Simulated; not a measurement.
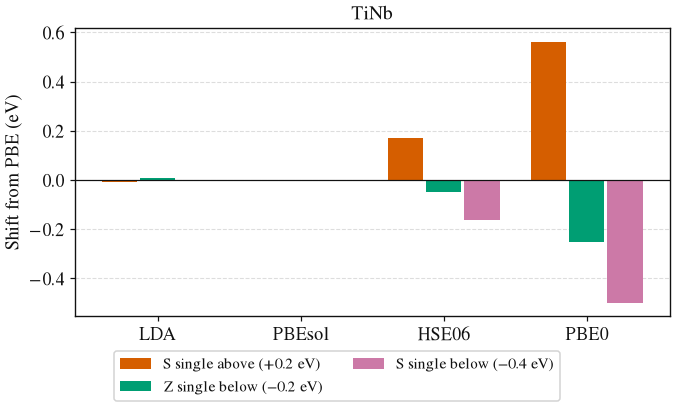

Levels near the Fermi level of TiNb, space group Cmmm (No. 65), 2 atoms in the primitive cell (a = 2.84 Å, b = 2.84 Å, c = 4.65 Å, α = 90.00°, β = 90.00°, γ = 109.41°), a metal, by five methods on one cell, as shifts from PBE. Each level is counted from the Fermi level of its run and named by k point, degeneracy (spin aside) and side; the legend gives its PBE energy. In reduced coordinates of the cell that was run, S is (0, 0.5, 0) and Z is (0, 0, 0.5).

> Which method departs most from PBE, and how?

PBE0: it moves S single above by +0.56 eV, Z single below by −0.25 eV and S single below by −0.50 eV. At these levels the other methods stay within 0.17 eV of PBE.

```
method  S single above (eV)  Z single below (eV)  S single below (eV)
   LDA                 0.22                −0.23                −0.42
   PBE                 0.23                −0.23                −0.42
PBEsol                 0.23                −0.23                −0.42
 HSE06                 0.40                −0.28                −0.58
  PBE0                 0.79                −0.48                −0.91
```

Settings. LDA: built-in PAW, 10×10×6 k mesh, 420 eV cutoff, Fermi-Dirac smearing of 0.05 eV. PBE: built-in PAW, 10×10×6 k mesh, 420 eV cutoff, Fermi-Dirac smearing of 0.05 eV. PBEsol: built-in PAW, 10×10×6 k mesh, 420 eV cutoff, Fermi-Dirac smearing of 0.05 eV. HSE06: built-in PAW, 6×6×4 k mesh, 420 eV cutoff, Fermi-Dirac smearing of 0.05 eV. PBE0: built-in PAW, 6×6×4 k mesh, 420 eV cutoff, Fermi-Dirac smearing of 0.05 eV. No run carries moments or holds spin-orbit coupling.

The cell comes from a database of computed structures, and whether it is the stable form of this composition wasn't checked. LDA, PBEsol, HSE06 and PBE0: the PAW data sets were made with another functional. HSE06 and PBE0: the k mesh is coarse, so the values aren't converged, least of all with exact exchange. PBEsol: with so many states at the Fermi level a magnetic or distorted state may lie lower. PBE0: unscreened exact exchange wrongly thins out the states at the Fermi level of a metal. The meshes or smearings differ, which moves the Fermi levels.

Wall times with 2 atoms in the input: LDA single point, 1.9 s on 2 threads; PBE single point, 3.8 s on one thread; PBEsol band structure, 9.4 s on 2 threads; HSE06 single point, 18 s on one NVIDIA H100 GPU, with 2 threads; PBE0 single point, 30 s on one NVIDIA H100 GPU, with 2 threads. They ran on 1 to 2 threads of various AMD EPYC and Intel Xeon processors, plus one NVIDIA H100 GPU for 2 of the runs. Each time covers all that its run computed. The hosts were shared with other jobs. The program was a development build.
